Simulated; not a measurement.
**YCuO$_{2}$: densities and their changes**

Space group R-3m; not relaxed (largest force 0.4 eV/Å); the calculation finds a residual pressure of about 3 GPa at this fixed cell. Effective Hubbard U: 4.0 eV on Cu d. The cell comes from a database of computed structures, not from a measurement.

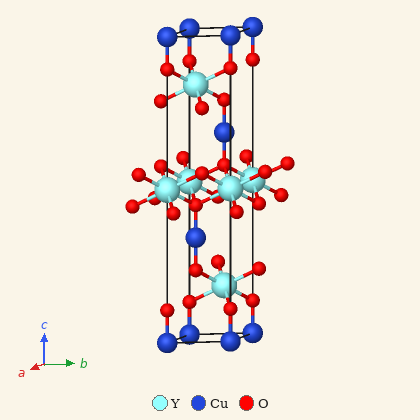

The conventional cell.

The calculation's input:

```
crystal:
  lattice:
    - [1.7653291805, 1.0192132776, 5.672733472]
    - [-1.7653291805, 1.0192132776, 5.672733472]
    - [0.0, -2.0384265552, 5.672733472]
  atoms:
    - { symbol: "Y", position: [0.5, 0.5, 0.5] }
    - { symbol: Cu, position: [0.0, 0.0, 0.0] }
    - { symbol: O, position: [0.10644023, 0.10644023, 0.10644023] }
    - { symbol: O, position: [0.89355977, 0.89355977, 0.89355977] }
basis:
  ecutwfc: 420
  fft_grid_basis: typed
kpoints:
  mp_grid: { grid: [9, 9, 9] }
hamiltonian:
  xc: pbe
  hubbard: { sites: [{ species: Cu, l: d, u_eff: 4.0 }] }
scf:
  occupations: { method: gaussian, width: 0.05 }
output:
  forces: true
  stress: true
  eigenvalues: true
  bader: true
  write_density: true
  volumetric_format: npy
  elf: true
```

Run with:

```sh
dft run input.yaml --threads 1 --pin off --max-ram 2560MiB --backend cpu --events-out ev --progress --plain --runs-dir out
```

The picture shows the conventional cell (a = 3.53 Å, b = 3.53 Å, c = 17.02 Å, α = 90.00°, β = 90.00°, γ = 120.00°).

These are results of DFT PBE+U, scalar-relativistic, plane waves, PAW, not measurements.

Core electrons are frozen (PAW), so the maps are meaningful between the atoms, not at the nuclei.

## 1. Bonding charge

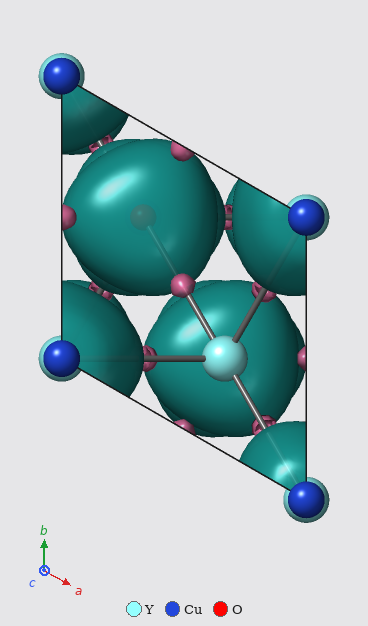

Bonding charge density, ρ(crystal) − Σ ρ(neutral atoms): teal surfaces at +0.06 and pink ones at −0.06 e/Å³, in the conventional cell seen along the c axis (the regions close to the nuclei are left out). Cores are masked to 1.0 Å (Y), 0.9 Å (Cu) and 0.6 Å (O).

Question: Read the map: where is density gained and where lost?

Answer: Cu–O (1.81 Å): Δρ is +0.03 e/Å³ at the midpoint (inside or at the edge of a masked core, so read it with care).
O–Y (2.28 Å): Δρ is +0.04 e/Å³ at the midpoint (close to a masked core, so read it with care).
Cu–Y (3.49 Å): Δρ is +0.03 e/Å³ at the midpoint.
Y–Y (3.53 Å): Δρ is −0.02 e/Å³ at the midpoint.
Over the whole cell, outside the masked cores, the largest gain lies at the edge of the masked core of O, and the largest loss lies at the edge of the masked core of Y.
The rearranged charge, half the integral of |Δρ|, is about 0.26 e an atom.
Bader charges: Y +2.17, Cu +0.49 and O −1.33 e.

## 2. States by energy

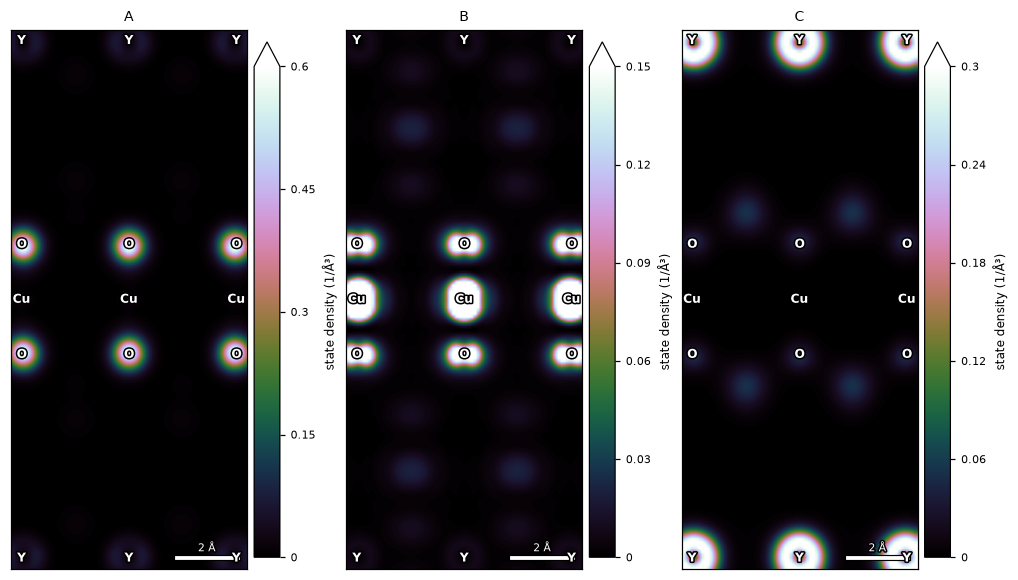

YCuO$_{2}$: densities of the states in three energy windows, on the (100) plane of the conventional cell.

Question: Match the panels to the energy ranges (zero at the valence-band maximum): −21.5 to −20.2 eV, −17.4 to −15.6 eV and −0.6 to 0.0 eV.

Answer: Panel A: −17.4 to −15.6 eV, a separate group of bands (semicore or deep states), mainly O 2s (75 %) and Y 4p (10 %).
Panel B: −0.6 to 0.0 eV, the top of the valence band, mainly Cu 3d (50 %) and O 2p (40 %).
Panel C: −21.5 to −20.2 eV, a separate group of bands (semicore or deep states), mainly Y 4p (90 %).
The characters are Löwdin shares on a minimal set of atomic orbitals.

## 3. Moving an atom

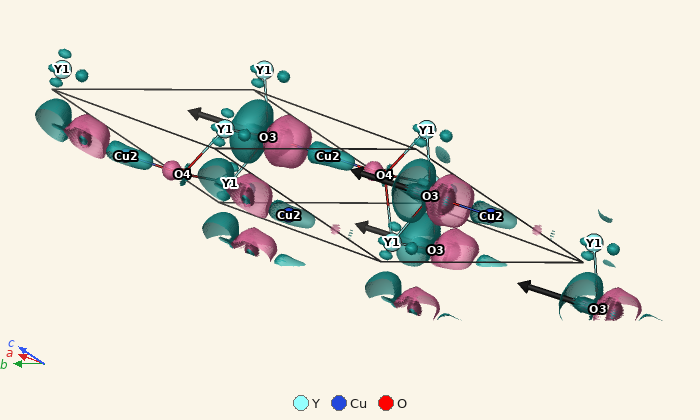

O3 was moved by 0.10 Å along [1 1 1] in the axes of the cell drawn (arrow, not to scale). Change of the density less the rigid motion of the neutral atom's own density: teal surfaces at +0.01 and pink ones at −0.01 e/Å³, in the cell of the calculation (origin moved) seen at an oblique angle.

Not relaxed before the move (largest force component 0.4 eV/Å).

Question: How do the electrons respond beyond following the atom?

Answer: About 0.09 e is rearranged in the cell. Outside the cores the largest gain lies at the edge of the masked core of O, and the largest loss, 0.05 e/Å³, lies 0.8 Å from an oxygen nucleus and 1.1 Å from a copper one.

Question: What restoring force does the calculation give for this move?

Answer: The force on it changes by 1.88 eV/Å along the move, against it: a stiffness of about 19 eV/Å² for this sublattice shift.

## 4. Change of volume

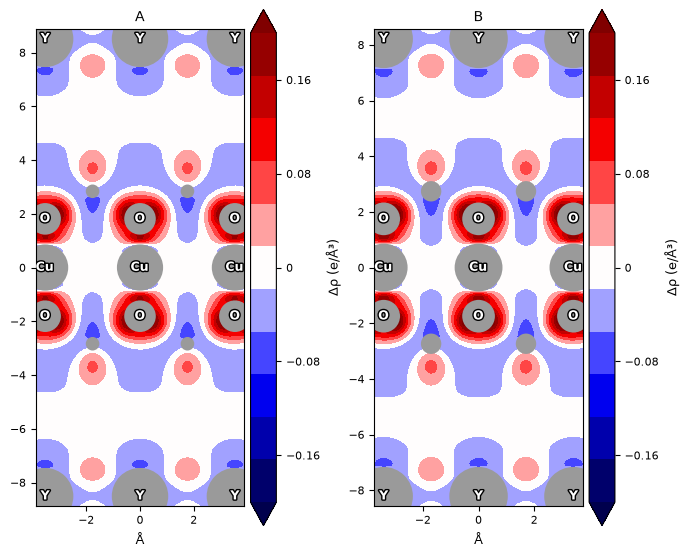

YCuO$_{2}$: deformation density on the (010) plane of the conventional cell at two volumes, with the same fractional coordinates and one colour scale. Grey discs cover the cores. Panel B has 90 % of the volume of panel A.

Question: What changes between the database cell and the scaled one?

Answer: The pressure is 3 GPa in A and 21 GPa in B. Bader charges in A: Y +2.17, Cu +0.49 and O −1.33 e; in B: Y +2.14, Cu +0.49 and O −1.32 e. The rearranged charge is 0.26 e an atom in A and 0.26 e in B. The scaled cell isn't relaxed: forces reach 0.6 eV/Å.

## 5. Putting it together

Charge passes from Y (Pauling electronegativity 1.22, the largest loss an atom) to O (3.44, the largest gain), the direction that the scale predicts; the Bader charges fall short of whole formal charges, as they usually do. The two pressures give a mean stiffness −ΔP/Δln V of about 165 GPa over this range, with the atoms held at their fractional positions.

Run times: 4 timed runs behind this (inputs of 4 atoms) took 10 to 67 s of wall time each, on one thread of Intel Xeon Platinum 8259CL (Skylake/Cascade Lake). The hosts were shared, and the program was a development build.
